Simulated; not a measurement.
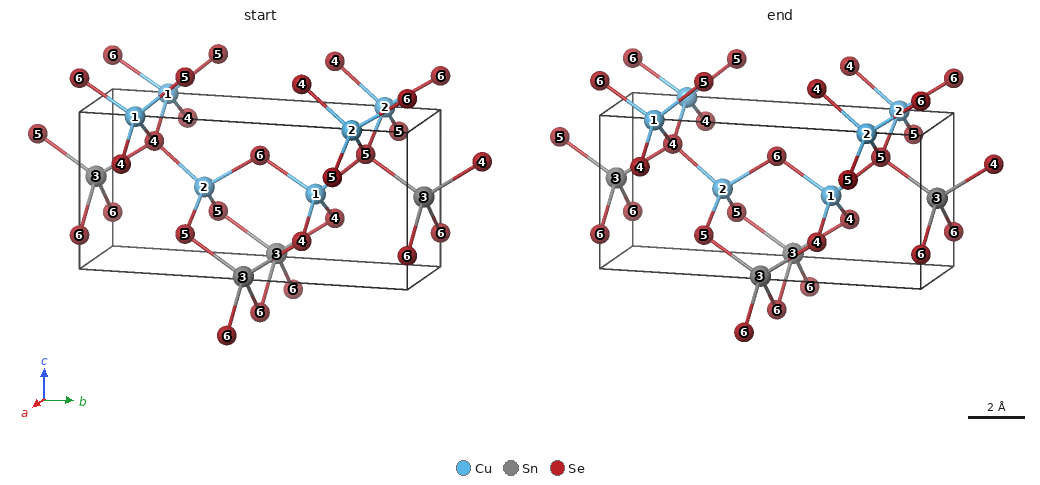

The structure of crystalline Cu$_{2}$SnSe$_{3}$ (set up in Imm2) before (left) and after (right) a relaxation, at one scale.

Style: ball-and-stick. Shown: the conventional cell (2 times the calculation's cell), slightly off an axis. Lengths and directions refer to the drawn axes.

Case: dispersion relaxed: r2SCAN, rVV10.

Theory: DFT r2SCAN+rVV10, scalar-relativistic, plane waves, PAW. Settings: plane-wave cutoff 500 eV; k-point mesh 10 × 10 × 10; occupations gaussian; smearing width 0.1 eV; no spin polarisation; cell and atoms relaxed; force threshold 0.01 eV/Å; at most 60 steps.

### Describe what moved and what it gained.

The run was cut off at its time limit before the relaxation converged, so the last structure is only a point on the way. The atom that moves furthest relative to the cell is Se6 (0.053 Å along +c). By element the largest moves are Se 0.053 Å, Cu 0.012 Å, Sn 0.001 Å. The volume changes by −5.6 %, with a 4.116 → 4.063 Å (−1.3 %), b 12.271 → 12.016 Å (−2.1 %), c 5.753 → 5.620 Å (−2.3 %). Near-neighbour distances that change, for instance: Sn3–Se4 2.606 → 2.522 Å, Sn3–Se6 2.693 → 2.614 Å, Cu1–Se4 2.440 → 2.405 Å, Cu1–Se6 2.445 → 2.421 Å. Among the angles between lasting bonds that change: Cu1–Se6–Cu2 116.7° → 114.1°, Se6–Sn3–Se6 99.7° → 102.0°, Sn3–Se6–Sn3 99.7° → 102.0°. The space group stays Imm2 (No. 44). The energy falls by 68.0 meV per cell of the calculation in 1 geometry step. Largest force component: 0.14 eV/Å at the start, 0.38 eV/Å at the end. The pressure goes from −3.29 to 0.49 GPa.

Cost: the r2SCAN+rVV10 cell relaxation behind this (6 atoms in its input) was stopped at its time limit after 28 min of wall time on one thread (processor not recorded). The program was a development build.
